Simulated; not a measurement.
## MgCdTe2: one change and its effect

System: MgCdTe2 (P-4m2, 4 atoms in the cell).
Method of run 1: DFT LDA, scalar-relativistic, plane waves, PAW, no spin polarisation.

The structure derives from a Materials Project entry. Text and figures count atoms from 1; the logs count them from 0 in places.

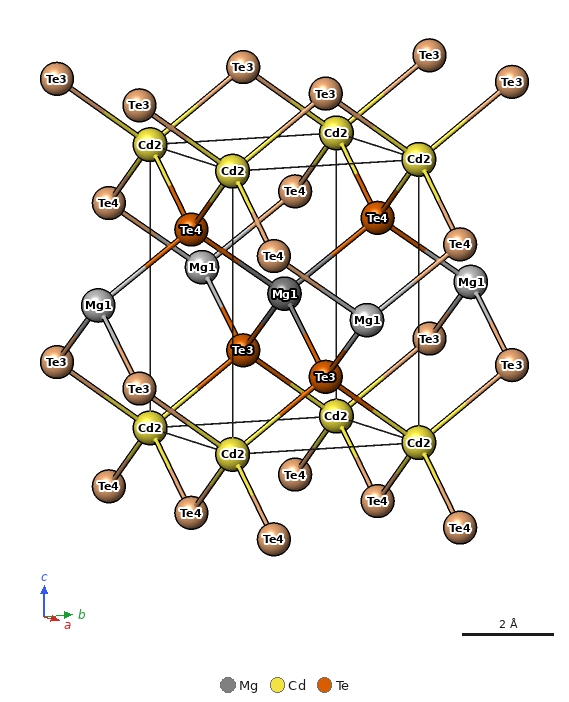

**Figure 1.** The structure (ball-and-stick view of the cell of the calculation, seen slightly off an axis; neighbours outside the cell are drawn fainter; atoms are numbered from 1 in the order of the input). Near neighbours in the crystal (not all of them lie inside the picture): Mg has 4 Te at 2.75 Å; Cd has 4 Te at 2.78 Å; Te has 2 Cd at 2.78 Å and 2 Mg at 2.75 Å.

**The input, run 1**
```yaml
crystal:
  lattice:
    - [4.5271823551, 0.0, 0.0]
    - [0.0, 4.5271823551, 0.0]
    - [0.0, 0.0, 6.3585551103]
  atoms:
    - { symbol: Mg, position: [0.5, 0.5, 0.5] }
    - { symbol: Cd, position: [0.0, 0.0, 0.0] }
    - { symbol: Te, position: [0.0, 0.5, 0.2530882103] }
    - { symbol: Te, position: [0.5, 0.0, 0.7469117897] }
basis:
  ecutwfc: 520.0
kpoints:
  mp_grid: { grid: [8, 8, 6] }
hamiltonian:
  xc: lda
scf:
  occupations: { method: gaussian, width: 0.05 }
output:
  forces: true
  stress: true
  eigenvalues: true
  write_density: true
  write_potential: true
  elf: true
  volumetric_format: npy
```

Launched with:
```bash
dft run input.yaml --threads 1 --pin off --max-ram 2048MiB --backend cpu --events-out ev --progress --plain --runs-dir out
```

Hardware: 1 thread of AMD EPYC (Zen 5), 32 GiB of memory available, shared host.

**Output, shortened to warnings, some set-up lines, iterations and results (run 1)**
```
Basis set: ecut = 520 eV, 3547 PW (Γ)
Symmetry: 8 space group operations
k-points: 60 of 384 (time reversal used)
Initial density: superposition of atomic densities (neutral atoms: chi_scale 0, normalization atom), corrected by the library's trained network
[...]
SCF iter   1: F=—  HF=-23676.304975 eV  |F-HF|=—  |Δ(HF+E_count)|=         —  Δρ=5.92e-3  dr2=2.78e-2  ethr=1.77e-3  ⟨swp⟩=8.2  Hψ=10036  notcnv=0  defer=8
SCF iter   2: F=—  HF=-23676.293682 eV  |F-HF|=—  |Δ(HF+E_count)|=   1.13e-2  Δρ=2.40e-3  dr2=5.49e-3  ethr=4.49e-5  ⟨swp⟩=2.0  Hψ=4850  notcnv=0  defer=123
SCF iter   3: F=—  HF=-23676.292640 eV  |F-HF|=—  |Δ(HF+E_count)|=   1.04e-3  Δρ=7.39e-4  dr2=6.06e-4  ethr=8.85e-6  ⟨swp⟩=2.0  Hψ=3709  notcnv=0  defer=123
SCF iter   4: F=—  HF=-23676.292639 eV  |F-HF|=—  |Δ(HF+E_count)|=   9.20e-7  Δρ=1.94e-4  dr2=5.99e-5  ethr=9.77e-7  ⟨swp⟩=2.0  Hψ=2438  notcnv=0  defer=123
SCF iter   5: F=—  HF=-23676.292641 eV  |F-HF|=—  |Δ(HF+E_count)|=   1.26e-6  Δρ=5.37e-5  dr2=4.83e-6  ethr=9.66e-8  ⟨swp⟩=2.0  Hψ=3870  notcnv=0  defer=123
SCF iter   6: F=—  HF=-23676.292643 eV  |F-HF|=—  |Δ(HF+E_count)|=   2.18e-6  Δρ=1.57e-5  dr2=3.98e-7  ethr=7.80e-9  ⟨swp⟩=2.0  Hψ=2801  notcnv=0  defer=123
SCF iter   7: F=-23676.292643 eV  HF=-23676.292643 eV  |F-HF|=4.58e-9  |Δ(HF+E_count)|=   1.40e-7  Δρ=3.79e-6  dr2=2.23e-8  ethr=1.61e-10  ⟨swp⟩=14.7  Hψ=18607  notcnv=0
SCF 1 converged in 7 iterations: F = -23676.292643 eV  dr2 = 2.23e-8
SCF converged after 7 iterations
Free energy (F): -23676.292643 eV
Harris-Foulkes:  -23676.292643 eV  (|F-HF|=4.58e-9)
Internal energy: -23676.292643 eV  (E = F + TS)
E sigma→0 (E₀):  -23676.292643 eV
Fermi energy:    6.781070 eV
--- Per-component energies (eV) ---
  E_band       = -1459.346364
  E_kinetic    = 946.312722
  E_local      = -8840.223408  (includes V_loc(G=0)·N_el)
  E_nonlocal   = -471.612521
  E_hartree    = 4356.352212
  E_xc         = -452.406679
  E_vxc        = -469.145257  (∫ρ·V_xc dr)
  E_paw        = -13239.987331  (= ΣΔE_a)
  E_vpaw       = -1337.391487  (= ΣTr[D̂ρ^β])
  E_aug_tail   = -0.000002  (compensation charges beyond the density's cutoff)
  E_ewald      = -5977.002007
  E_core_change = 2.274371  (= ΣΔE_core)
  E_smearing   = -0.000000  (= −TS)
  E_closure    = 0.000000  (closes the sum)
  Σ components = -23676.292643   (vs F -23676.292643, Δ=0.00e0)
--- Forces (eV/Å), atoms counted from 1 ---
  atom   1  Mg    -0.00000000     0.00000000     0.00000000
  atom   2  Cd    -0.00000000     0.00000000     0.00000000
  atom   3  Te     0.00000000     0.00000000     0.00359896
  atom   4  Te     0.00000000     0.00000000    -0.00359896
  max |Σ_I F_I| component: 4.58e-17 eV/Å
--- Stress (GPa, compression-positive) ---
       -0.005713       0.000000      -0.000000
        0.000000      -0.005713       0.000000
       -0.000000       0.000000       0.012130
  P = ⅓ Tr σ = 0.0002 GPa (0.002 kbar)
```

The input of run 2 differs as follows (lines with − go, lines with + come):
```diff
-  mp_grid: { grid: [8, 8, 6] }
+  mp_grid: { grid: [6, 6, 4] }
```

How does run 2 compare with run 1?

The free energy of run 2 is 0.7 meV per atom higher, which measures how much it depends on this numerical setting. The number of SCF iterations is the same. The irreducible k-points go from 60 to 30. On the same kind of shared host run 2 took about 0.42 times as long.

**Output, shortened to warnings, some set-up lines, iterations and results (run 2)**
```
Basis set: ecut = 520 eV, 3547 PW (Γ)
Symmetry: 8 space group operations
k-points: 30 of 144 (time reversal used)
Initial density: superposition of atomic densities (neutral atoms: chi_scale 0, normalization atom), corrected by the library's trained network
[...]
SCF iter   1: F=—  HF=-23676.302116 eV  |F-HF|=—  |Δ(HF+E_count)|=         —  Δρ=5.90e-3  dr2=2.75e-2  ethr=1.77e-3  ⟨swp⟩=8.4  Hψ=5048  notcnv=0  defer=3
SCF iter   2: F=—  HF=-23676.290882 eV  |F-HF|=—  |Δ(HF+E_count)|=   1.12e-2  Δρ=2.39e-3  dr2=5.38e-3  ethr=4.43e-5  ⟨swp⟩=2.0  Hψ=2430  notcnv=0  defer=54
SCF iter   3: F=—  HF=-23676.289859 eV  |F-HF|=—  |Δ(HF+E_count)|=   1.02e-3  Δρ=7.38e-4  dr2=5.99e-4  ethr=8.68e-6  ⟨swp⟩=2.0  Hψ=1860  notcnv=0  defer=54
SCF iter   4: F=—  HF=-23676.289860 eV  |F-HF|=—  |Δ(HF+E_count)|=   9.62e-7  Δρ=1.93e-4  dr2=5.92e-5  ethr=9.67e-7  ⟨swp⟩=2.0  Hψ=1225  notcnv=0  defer=54
SCF iter   5: F=—  HF=-23676.289855 eV  |F-HF|=—  |Δ(HF+E_count)|=   5.52e-6  Δρ=5.32e-5  dr2=4.73e-6  ethr=9.54e-8  ⟨swp⟩=2.0  Hψ=1921  notcnv=0  defer=54
SCF iter   6: F=—  HF=-23676.289857 eV  |F-HF|=—  |Δ(HF+E_count)|=   2.14e-6  Δρ=1.54e-5  dr2=3.87e-7  ethr=7.62e-9  ⟨swp⟩=2.0  Hψ=1426  notcnv=0  defer=54
SCF iter   7: F=-23676.289857 eV  HF=-23676.289857 eV  |F-HF|=4.11e-9  |Δ(HF+E_count)|=   1.39e-7  Δρ=3.71e-6  dr2=2.13e-8  ethr=1.61e-10  ⟨swp⟩=14.7  Hψ=9151  notcnv=0
SCF 1 converged in 7 iterations: F = -23676.289857 eV  dr2 = 2.13e-8
SCF converged after 7 iterations
Free energy (F): -23676.289857 eV
Harris-Foulkes:  -23676.289857 eV  (|F-HF|=4.11e-9)
Internal energy: -23676.289857 eV  (E = F + TS)
E sigma→0 (E₀):  -23676.289857 eV
Fermi energy:    6.781707 eV
--- Per-component energies (eV) ---
  E_band       = -1459.307579
  E_kinetic    = 946.323393
  E_local      = -8840.269668  (includes V_loc(G=0)·N_el)
  E_nonlocal   = -471.606656
  E_hartree    = 4356.394347
  E_xc         = -452.406991
  E_vxc        = -469.146258  (∫ρ·V_xc dr)
  E_paw        = -13239.996644  (= ΣΔE_a)
  E_vpaw       = -1337.406127  (= ΣTr[D̂ρ^β])
  E_aug_tail   = -0.000002  (compensation charges beyond the density's cutoff)
  E_ewald      = -5977.002007
  E_core_change = 2.274371  (= ΣΔE_core)
  E_smearing   = -0.000000  (= −TS)
  E_closure    = -0.000000  (closes the sum)
  Σ components = -23676.289857   (vs F -23676.289857, Δ=0.00e0)
--- Forces (eV/Å), atoms counted from 1 ---
  atom   1  Mg    -0.00000000     0.00000000     0.00000000
  atom   2  Cd    -0.00000000     0.00000000     0.00000000
  atom   3  Te     0.00000000     0.00000000     0.00487959
  atom   4  Te     0.00000000     0.00000000    -0.00487959
  max |Σ_I F_I| component: 3.62e-17 eV/Å
--- Stress (GPa, compression-positive) ---
        0.004711       0.000000      -0.000000
        0.000000       0.004711       0.000000
       -0.000000       0.000000       0.001933
  P = ⅓ Tr σ = 0.0038 GPa (0.038 kbar)
```

**The two runs side by side**

```tsv
quantity	run 1	run 2
outcome	converged	converged
free energy per atom (eV)	−5919.0732	−5919.0725
gap on the mesh (eV)	1.42	1.42
pressure (GPa)	0.00	0.00
largest force (eV/Å)	0.004	0.005
SCF iterations	7	7
irreducible k-points	60	30
plane waves at Γ	3547	3547
wall time (shared host)	14 s	5.8 s
```
